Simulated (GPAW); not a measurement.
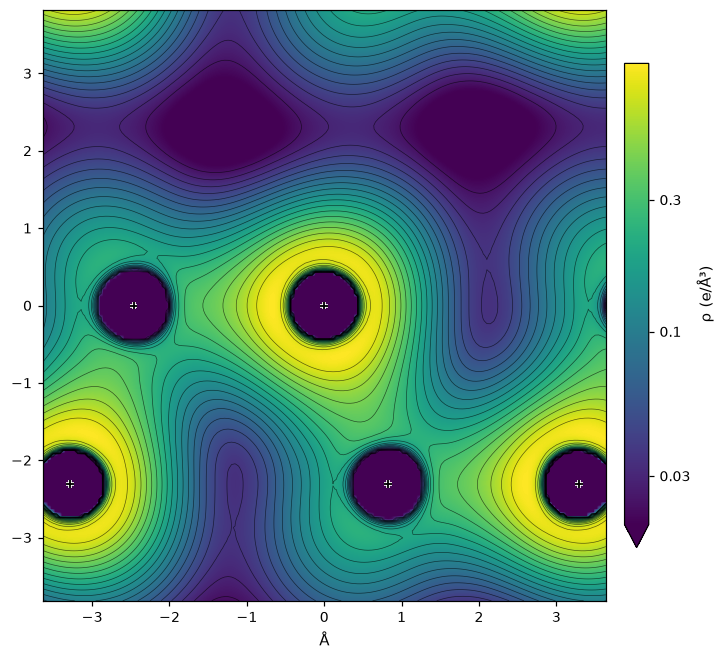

The valence pseudo-density on a plane through atoms (crosses mark nuclei in the plane).

All numbers below come from Kohn-Sham DFT of a periodic cell, PBE, GPAW PAW data sets (gpaw-data 1.2.1) (GPAW).

Candidates:
A. AlAs, a = 4.00 Å, b = 4.00 Å, c = 6.58 Å, α = 90.00°, β = 90.00°, γ = 120.00°. Space group P6₃mc; a structure from a database of computed crystals, not necessarily the ambient phase; computed pressure about 2 GPa in this cell.
B. CaF₂, a = 3.75 Å, b = 3.75 Å, c = 3.02 Å, α = 90.00°, β = 90.00°, γ = 90.00°. Space group P4/mmm; a structure from a database of computed crystals, not necessarily the ambient phase.
C. SiO₂, a = 8.94 Å, b = 8.94 Å, c = 5.22 Å, α = 90.00°, β = 90.00°, γ = 90.00°. Space group I4/mmm; a structure from a database of computed crystals, not necessarily the ambient phase; not relaxed (largest force 0.4 eV/Å); computed pressure about 6 GPa in this cell.

Question: Which system is this?

Answer: Candidate A: AlAs on the (110) plane of the conventional cell, which holds As and Al. Al–As (2.45 Å): the density is about 0.48 e/Å³ at the midpoint.

Run times: 3 timed runs behind this (PBE single point; inputs of 3 to 12 atoms) took 36 s to 11 min of wall time each, on one thread of various Arm Neoverse and Intel Xeon processors. The hosts were shared with other jobs, which can slow a run.
